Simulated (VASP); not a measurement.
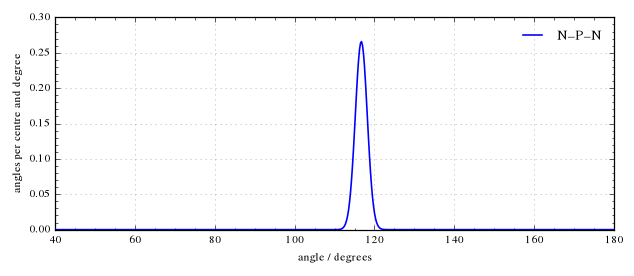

Bond-angle distributions computed from the structure of PNO; each angle is a Gaussian of σ = 1.5°. Bonds counted: N–P up to 2.06 Å. Basis of the simulation: a cell listed in the Materials Project, as set up for an electronic-structure calculation.

Give the groups of angles for each curve.

Answer. N–P–N: 117° (1 per centre)

The structure has space group Cc (No. 9); other forms of this composition would give other results.

Time and hardware: the PBE single point behind this (6 atoms in its input) took 3.9 min of wall time on one MPI rank of AMD EPYC 7R13 (Zen 3). The command was `mpirun -np 1 vasp_std > vasp.out`. The host was shared with other jobs.
